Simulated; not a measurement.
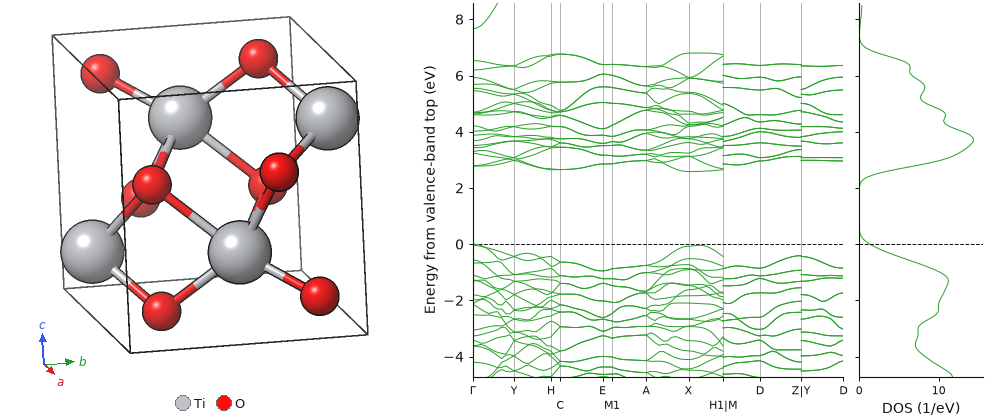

Band structure and density of states, beside the structure. Energies are counted from the top of the valence band. The DOS curve is built from the levels of the k mesh with Gaussians 0.55 eV wide, which also blur the band edges; ripples of that width can come from the mesh.

Structure: TiO2, space group P2_1/c (No. 14), 12 atoms in the cell; a = 4.81 Å, b = 4.87 Å, c = 5.04 Å, α = 90.00°, β = 99.86°, γ = 90.00°.

Computed with an electronic-structure code: PBEsol, Ti d U = 3 eV, built-in PAW, no spin polarisation, no spin-orbit coupling, 6×6×6 k mesh, 420 eV cutoff, Fermi-Dirac smearing of 0.05 eV.

### What does the band structure say about the gap?

The bands leave a gap. The gap along this path is 2.58 eV, from the valence-band top at Γ to the conduction-band bottom at X; the smallest direct gap, between X and H1, is only slightly larger at 2.63 eV. At H the lowest conduction band lies only 0.07 eV higher. At X the top valence band lies only 0.07 eV lower.

### How many bands meet at the valence-band top?

The top valence level at Γ is a single band, not degenerate (spin aside). The next level lies only 0.04 eV lower.

### What are the direct gaps at C, D and M1?

The direct gaps are 3.29 eV at C, 3.81 eV at D and 3.73 eV at M1.

### How much do the top valence band and the lowest conduction band disperse along the path?

The top valence band spans 1.0 eV and the lowest conduction band 0.5 eV.

The PAW data sets were made with another functional. The usual form of TiO2 is rutile or anatase. In reduced coordinates of the cell that was run, Y is (0, 0, 0.5), H is (−0.431, 0, 0.577), C is (−0.5, 0, 0.5), E is (−0.5, 0.5, 0.5), M1 is (−0.569, 0.5, 0.423), A is (−0.5, 0.5, 0), X is (−0.5, 0, 0), H1 is (−0.569, 0, 0.423), M is (−0.431, 0.5, 0.577), D is (0, 0.5, 0.5) and Z is (0, 0.5, 0).

The PBEsol+U band structure behind this (12 atoms in its input) took 15 s of wall time on 4 threads of Intel Xeon 6975P-C (Granite Rapids), with a peak memory of 1.4 GiB. The command was `dft run input.yaml --threads 4 --pin off --max-ram 11264MiB --backend cpu --events-out ev --progress --plain --runs-dir out`. The host was shared, and the program was a development build.
